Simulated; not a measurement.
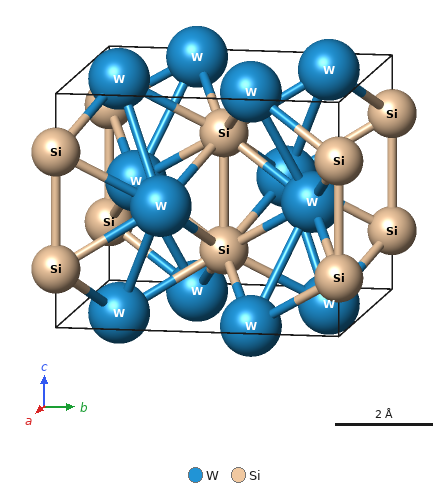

Fig. 1: The structure (ball-and-stick view of the cell 2 times as large as that of the calculation, set on its symmetry axes, seen slightly off an axis).

## W2Si: single-point calculation

- system: W2Si (I4/mcm, 6 atoms in the cell)
- method: DFT, PBE, plane waves, PAW, no spin polarisation

The structure was made by swapping elements on the sites of another compound; it need not be a known phase.

**Input file**
```yaml
crystal:
  lattice:
    - [-2.9882786741, 2.9882786741, 2.4638601624]
    - [2.9882786741, -2.9882786741, 2.4638601624]
    - [2.9882786741, 2.9882786741, -2.4638601624]
  atoms:
    - { symbol: W, position: [0.6594110629, 0.8405889371, 0.5] }
    - { symbol: W, position: [0.8405889371, 0.3405889371, 0.1811778741] }
    - { symbol: W, position: [0.3405889371, 0.1594110629, 0.5] }
    - { symbol: W, position: [0.1594110629, 0.6594110629, 0.8188221259] }
    - { symbol: Si, position: [0.25, 0.25, 0.0] }
    - { symbol: Si, position: [0.75, 0.75, 0.0] }
basis:
  ecutwfc: 420
kpoints:
  mp_grid: { grid: [10, 10, 10] }
hamiltonian:
  xc: pbe
scf:
  occupations: { method: gaussian, width: 0.05 }
  mixing: { preconditioner: none }
output:
  forces: true
  eigenvalues: true
  stress: true
```

Machine: 1 thread of Intel Xeon (Sapphire Rapids), 32 GiB of memory available, shared host.

Launch command:
```bash
dft run input.yaml --threads 1 --pin off --max-ram 2560MiB --backend cpu --events-out ev --progress --plain --runs-dir out
```

**What the program printed**
```
Engine: dft, x86_64-unknown-linux-gnu
Pseudopotentials: kind: paw
Pseudopotential: W, paw, valence charge 14, recommended cutoff 420 eV (normal), W.paw
Pseudopotential: Si, paw, valence charge 4, recommended cutoff 420 eV (normal), Si.paw
Functional definition: PBE
  parameter kappa = 0.804
  parameter beta = 0.06672455060314922
  exchange = pbe_x(kappa = kappa, mu = beta*pi^2/3)
  correlation = pbe_c(beta = beta)
Crystal: 6 atoms, lattice volume = 88.007 Å³
Basis set: ecut = 420 eV, 1709 PW (Γ), exchange–correlation on 72×72×72 points (8 copies of the dense FFT grid, shifted against one another)
Bands: 39, of which v1, the nominal top of the filled ones, is band 32 counted from 1 (31 counted from 0)
Symmetry: 16 space group operations
Space group: I4/mcm (ITA 140), of the structure as read, at distance tolerance 4.4e-5 Å
k-points: 102 of 1000
Non-local potential: W, projectors of the file, l = 0: 3, l = 1: 2, l = 2: 2, l = 3: 1
Non-local potential: Si, projectors of the file, l = 0: 2, l = 1: 2, l = 2: 2
PAW form: soft (Blöchl's): semilocal exchange-correlation on the pseudo side does not see the compensation charge
PAW one-centre angular grid: W, 590 points (default); XC on 64 Gauss nodes
PAW one-centre angular grid: Si, 110 points (default); XC on 64 Gauss nodes
Initial density: superposition of atomic densities (neutral atoms: chi_scale 0, normalization atom), corrected by the library's trained network
Initial wavefunctions: pseudopotential atomic-orbital guess
Functional: x = pbe(κ = 0.804, μ = 0.2195149727645171), c = pbe(β = 0.06672455060314922)
SCF iter   1: F=—  HF=-42811.753979 eV  |F-HF|=—  |Δ(HF+E_count)|=         —  Δρ=5.01e-3  dr2=1.68e-2  ethr=1.77e-3  ⟨swp⟩=5.9  Hψ=16690  notcnv=0  defer=5
SCF iter   2: F=—  HF=-42811.750288 eV  |F-HF|=—  |Δ(HF+E_count)|=   3.69e-3  Δρ=2.12e-3  dr2=4.08e-3  ethr=2.62e-5  ⟨swp⟩=2.0  Hψ=6284  notcnv=0  defer=25
SCF iter   3: F=—  HF=-42811.749973 eV  |F-HF|=—  |Δ(HF+E_count)|=   3.15e-4  Δρ=1.18e-3  dr2=1.58e-3  ethr=6.37e-6  ⟨swp⟩=2.0  Hψ=5469  notcnv=0  defer=25
SCF iter   4: F=—  HF=-42811.749694 eV  |F-HF|=—  |Δ(HF+E_count)|=   2.79e-4  Δρ=3.40e-4  dr2=3.63e-5  ethr=2.47e-6  ⟨swp⟩=2.0  Hψ=5465  notcnv=0  defer=25
SCF iter   5: F=—  HF=-42811.749697 eV  |F-HF|=—  |Δ(HF+E_count)|=   2.95e-6  Δρ=4.76e-5  dr2=1.36e-6  ethr=5.66e-8  ⟨swp⟩=2.0  Hψ=6649  notcnv=0  defer=25
SCF iter   6: F=-42811.749697 eV  HF=-42811.749697 eV  |F-HF|=1.01e-8  |Δ(HF+E_count)|=  9.82e-10  Δρ=9.11e-6  dr2=3.88e-8  ethr=1.56e-10  ⟨swp⟩=8.1  Hψ=18159  notcnv=0
SCF 1 converged in 6 iterations: F = -42811.749697 eV  dr2 = 3.88e-8
  greatest PAW one-centre occupation: 1.000 electrons in one spin orbital (limit 2), on the W atom at site 3 (counted from 0), in its partial waves of l = 0
SCF converged after 6 iterations
Free energy (F): -42811.749697 eV
Harris-Foulkes:  -42811.749697 eV  (|F-HF|=1.01e-8)
Internal energy: -42811.745560 eV  (E = F + TS)
E sigma→0 (E₀):  -42811.747628 eV
Entropy (-TS):   -0.004137 eV (-0.690 meV/atom)
Fermi energy:    19.802989 eV
--- Per-component energies (eV) ---
  E_band       = -376.187792
  E_kinetic    = 1893.414962
  E_local      = -2924.802571  (includes V_loc(G=0)·N_el)
  E_nonlocal   = 52.711025
  E_hartree    = 1082.134653
  E_xc         = -1183.245048
  E_vxc        = -1055.561399  (∫ρ·V_xc dr)
  E_paw        = -35276.304474  (= ΣΔE_a)
  E_vpaw       = -506.223979  (= ΣTr[D̂ρ^β])
  E_aug_tail   = -0.000242  (compensation charges beyond the density's cutoff)
  E_ewald      = -6455.653865
  E_smearing   = -0.004137  (= −TS)
  E_closure    = -0.000000  (closes the sum)
  Σ components = -42811.749697   (vs F -42811.749697, Δ=0.00e0)
--- Forces (eV/Å), atoms counted from 1 ---
  atom   1  W     -0.00222893     0.00222893     0.00000000
  atom   2  W     -0.00222893    -0.00222893     0.00000000
  atom   3  W      0.00222893    -0.00222893     0.00000000
  atom   4  W      0.00222893     0.00222893     0.00000000
  atom   5  Si     0.00000000     0.00000000     0.00000000
  atom   6  Si    -0.00000000     0.00000000     0.00000000
  max |Σ_I F_I| component: 5.20e-17 eV/Å
--- Stress (GPa, compression-positive) ---
       -0.083173      -0.000000       0.000000
       -0.000000      -0.083173       0.000000
        0.000000       0.000000       0.078633
  P = ⅓ Tr σ = -0.0292 GPa (-0.292 kbar)
--- Band table (eV; the first three rows and the last of 102) ---
  k-point 0: bands = ["-54.2288", "-54.1903", "-54.1455", "-54.1455", "-18.6731", "-18.6731", "-18.6628", "-18.6023", "-18.6023", "-18.5959", "-18.5768", "-18.4885", "-18.4220", "-18.1568", "-18.0008", "-18.0008", "6.9403", "11.7119", "14.2172", "14.2975", "14.6967", "14.6967", "16.3206", "16.3514", "16.3514", "16.3525", "16.3525", "16.7997", "18.8983", "19.2589", "19.4685", "19.9303", "19.9303", "20.4273", "20.4273", "20.5403", "22.8936", "22.9219", "24.4652"]
  k-point 1: bands = ["-54.2274", "-54.1901", "-54.1470", "-54.1455", "-18.6977", "-18.6738", "-18.6422", "-18.6181", "-18.6024", "-18.5802", "-18.5699", "-18.4941", "-18.4031", "-18.1595", "-18.0140", "-18.0013", "7.0309", "11.7696", "13.8024", "13.9508", "14.9842", "15.1625", "16.0758", "16.2524", "16.2683", "16.3317", "16.4912", "16.8362", "18.9483", "19.0267", "19.4320", "19.6595", "19.8000", "20.4803", "20.8041", "20.8775", "22.9196", "23.1076", "24.2270"]
  k-point 2: bands = ["-54.2236", "-54.1894", "-54.1515", "-54.1455", "-18.7120", "-18.6722", "-18.6507", "-18.6331", "-18.6029", "-18.5566", "-18.5443", "-18.5072", "-18.3613", "-18.1680", "-18.0485", "-18.0027", "7.2872", "11.9325", "13.1527", "13.5903", "15.2430", "15.3799", "16.0269", "16.1863", "16.2538", "16.2731", "16.6178", "16.6862", "18.8544", "19.0616", "19.2757", "19.3225", "19.4609", "20.7789", "21.1816", "21.6229", "22.9944", "23.0721", "23.8525"]
  k-point 101: bands = ["-54.1831", "-54.1782", "-54.1744", "-54.1744", "-18.8295", "-18.7652", "-18.6590", "-18.5973", "-18.5973", "-18.4840", "-18.4379", "-18.3849", "-18.2333", "-18.2333", "-18.1253", "-18.1253", "9.1832", "11.8019", "12.7066", "12.7066", "13.5751", "15.3446", "15.3446", "15.6257", "16.6521", "17.2644", "17.5924", "17.6928", "17.8343", "17.8343", "18.6618", "18.7772", "19.4413", "19.4413", "21.4065", "21.9814", "22.3157", "22.3157", "22.5654"]
```

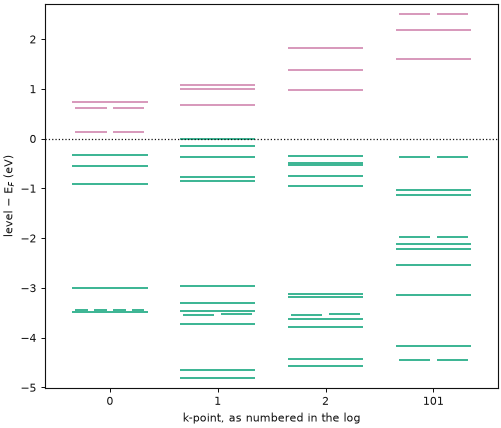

Fig. 2: Kohn–Sham levels near the Fermi level (dotted) at the few k-points that the log prints; levels within 0.02 eV of each other stand side by side. The system is metallic on the full mesh.

**Results in brief**

| quantity | value |
| --- | --- |
| outcome | converged |
| space group (tolerance 0.01 Å) | I4/mcm (140) |
| electrons treated | 64 |
| free energy | −42811.7497 eV |
| Fermi energy | 19.803 eV |
| gap on the k-point mesh | none (metallic) |
| pressure | −0.03 GPa |
| largest force (length of the vector) | 0.003 eV/Å |
| wall time | 11 s |
| peak memory | 0.58 GiB |

**Remarks**

Settings noted for this run: scf.occupations.width set to 0.05 (from 0.1); scf.mixing.preconditioner set to none. Spin–orbit coupling is left out, which matters for W.
